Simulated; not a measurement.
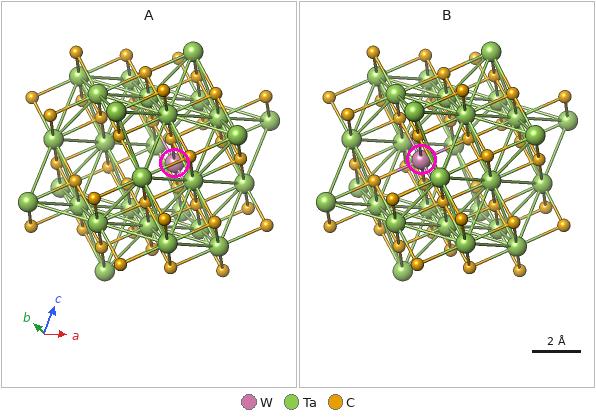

The two relaxed end points of a path for a defect cell of composition Ta$_{6}$WC$_{8}$ (15 atoms in the cell). Style: ball-and-stick. Shown: the atoms within 5.8 Å of the middle of the path, from a free direction. The moving atom is ringed, with any periodic copies. Bonds to atoms that aren't drawn are left out.

All numbers below come from DFT PBEsol, scalar-relativistic, plane waves, PAW.

Input
```yaml
crystal:
  lattice:
    - [0.0, 4.4398331218, -4.4398331218]
    - [-4.4398331218, 0.0, -4.4398331218]
    - [-4.4398331218, 4.4398331218, 0.0]
  atoms:
    - { symbol: W, position: [0.0, 0.5, 0.0] }
    - { symbol: Ta, position: [0.0, 0.0, 0.0] }
    - { symbol: Ta, position: [0.5, 0.0, 0.0] }
    - { symbol: Ta, position: [0.0, 0.5, 0.5] }
    - { symbol: Ta, position: [0.5, 0.5, 0.5] }
    - { symbol: Ta, position: [0.0, 0.0, 0.5] }
    - { symbol: Ta, position: [0.5, 0.0, 0.5] }
    - { symbol: C, position: [0.7513309642, 0.7486690358, 0.2486690358] }
    - { symbol: C, position: [0.2462405536, 0.7537594464, 0.2537594464] }
    - { symbol: C, position: [0.7549558683, 0.2495753921, 0.2504246079] }
    - { symbol: C, position: [0.2450441317, 0.2495753921, 0.2504246079] }
    - { symbol: C, position: [0.7549558683, 0.7504246079, 0.7495753921] }
    - { symbol: C, position: [0.2450441317, 0.7504246079, 0.7495753921] }
    - { symbol: C, position: [0.7537594464, 0.2462405536, 0.7462405536] }
    - { symbol: C, position: [0.2486690358, 0.2513309642, 0.7513309642] }
basis:
  ecutwfc: 420
  xc_grid: 2
kpoints:
  mp_grid: { grid: [5, 5, 5], shift: [0.0, 0.0, 0.0] }
hamiltonian:
  xc: pbesol
scf:
  occupations: { method: gaussian, width: 0.1 }
output:
  forces: true
neb:
  images: 5
  f_tol: 0.05
  max_iterations: 70
  order_check: false
  final_atoms:
    - { symbol: W, position: [-0.5, 0.5, 0.0] }
    - { symbol: Ta, position: [0.0, 0.0, 0.0] }
    - { symbol: Ta, position: [0.5, 0.0, 0.0] }
    - { symbol: Ta, position: [0.0, 0.5, 0.5] }
    - { symbol: Ta, position: [0.5, 0.5, 0.5] }
    - { symbol: Ta, position: [0.0, 0.0, 0.5] }
    - { symbol: Ta, position: [0.5, 0.0, 0.5] }
    - { symbol: C, position: [0.746240576, 0.753759424, 0.253759424] }
    - { symbol: C, position: [0.2513309739, 0.7486690261, 0.2486690261] }
    - { symbol: C, position: [0.745044126, 0.2495753811, 0.2504246189] }
    - { symbol: C, position: [0.254955874, 0.2495753811, 0.2504246189] }
    - { symbol: C, position: [0.745044126, 0.7504246189, 0.7495753811] }
    - { symbol: C, position: [0.254955874, 0.7504246189, 0.7495753811] }
    - { symbol: C, position: [0.7486690261, 0.2513309739, 0.7513309739] }
    - { symbol: C, position: [0.253759424, 0.246240576, 0.746240576] }
```

Run as
```bash
dft run input.yaml --threads 4 --pin off --max-ram 8192MiB --backend cpu --events-out ev --progress --plain --runs-dir out
```

What barrier does the band find between them, and by what path?

Answer. The two ends have the same energy, and the highest point, image 3, lies 6.05 eV above the start. The W atom travels furthest, 3.14 Å from end to end, along −a, on a straight line. At the highest image its nearest neighbour (C) is 1.90 Å away, against 2.20 Å at the start, and the surrounding atoms stand up to 0.32 Å off the mean of their end positions. The band converged in 6 iterations, with a climbing image at the top.

Energies of the converged images:

| image | path (Å) | E (eV) |
| --- | --- | --- |
| 0 | 0.00 | 0.000 |
| 1 | 0.56 | 0.979 |
| 2 | 1.13 | 3.812 |
| 3 | 1.69 | 6.053 |
| 4 | 2.26 | 3.812 |
| 5 | 2.82 | 0.979 |
| 6 | 3.39 | 0.000 |

The geometry at the top of the path:

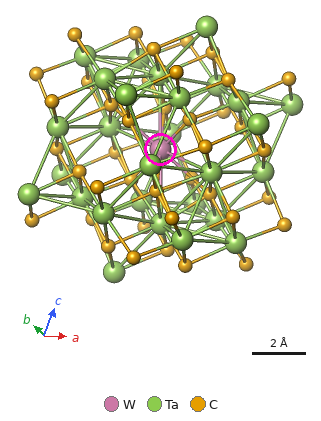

Limits of the set-up: the periodic images lie only 6.3 Å apart, so the values are limited by the cell's size.

The run took 9.9 min on 4 threads of Intel(R) Xeon(R) Platinum 8488C (Sapphire Rapids), on a shared host, peak memory 2.9 GiB.
